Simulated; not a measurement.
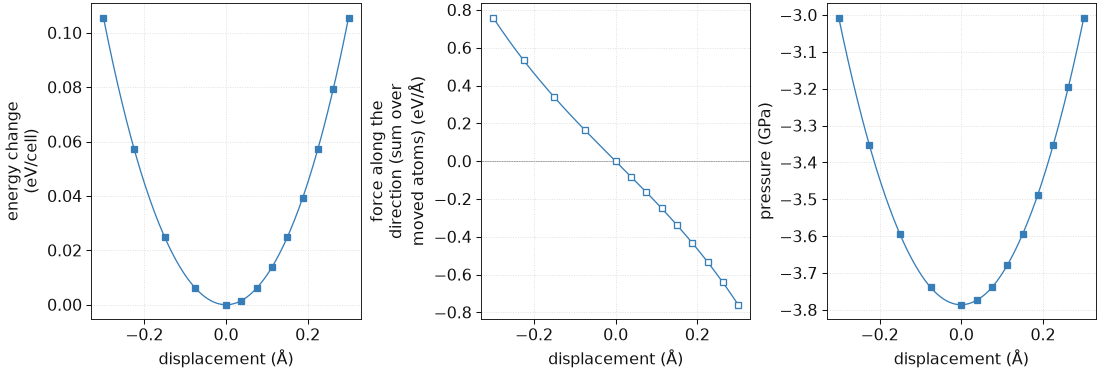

**Figure.** Energy change, force along the direction (sum over moved atoms) and pressure against displacement for CsO, space group Immm (No. 71).

The points at displacement −0.225, −0.075, 0.15 and 0.3 follow from computed ones by symmetry.

The energy rises on both sides of the starting structure, which is therefore the lowest of these points. The energy change is 0.1056 eV/cell at displacement −0.3000 Å and 0.1056 eV/cell at 0.3000 Å; the lowest computed point is at displacement 0.0000 Å (0.0000 eV/cell), and no other minimum shows. The force along the direction (sum over moved atoms) falls from 0.76 eV/Å at displacement −0.3000 Å to −0.76 eV/Å at 0.3000 Å, and changes sign near 0.000 Å. The pressure goes from −3.007 GPa at displacement −0.3000 Å to −3.007 GPa at 0.3000 Å, not monotonically, with a low of −3.786 GPa at 0.0000 Å. The harmonic force constant k (E = k x²/2 near the start) is 2.16 eV/Å².

Calculation: all atoms of one element of a crystal moved along a line, all else fixed, by plane-wave density functional theory with PAW datasets, free energies less that of the undisturbed cell, pressure positive in compression; scalar-relativistic. Level: LDA, no spin polarisation.

wave cutoff 420 eV; k mesh 8×8×8; occupations Gaussian; smearing width 0.05 eV; k shift (0, 0, 0) (mesh steps); start as given; moved element Cs; direction (0.5774, 0.5774, 0.5774) (Cartesian unit vector).

The given structure:
```xyz
4
Lattice="-2.1610 3.2150 3.7585 2.1610 -3.2150 3.7585 2.1610 3.2150 -3.7585" Properties=species:S:1:pos:R:3 pbc="T T T"
Cs    0.0000    0.0000    1.8793
Cs    0.0000    0.0000    5.6378
O     0.0000    3.9866    0.0000
O     0.0000    2.4434    0.0000
```

Caveats: reference crystal is not relaxed.

Time and hardware: 9 of the runs behind this (LDA single point; inputs of 4 atoms) took 14 to 60 s of wall time each (median 44 s), on one thread of Arm Neoverse V2 or virtual AMD Turin (Zen 5). Launch command: `dft run input.yaml --threads 1 --pin off --max-ram 2560MiB --backend cpu --events-out ev --progress --plain --runs-dir out`. The hosts were shared with other jobs. The program was a development build.
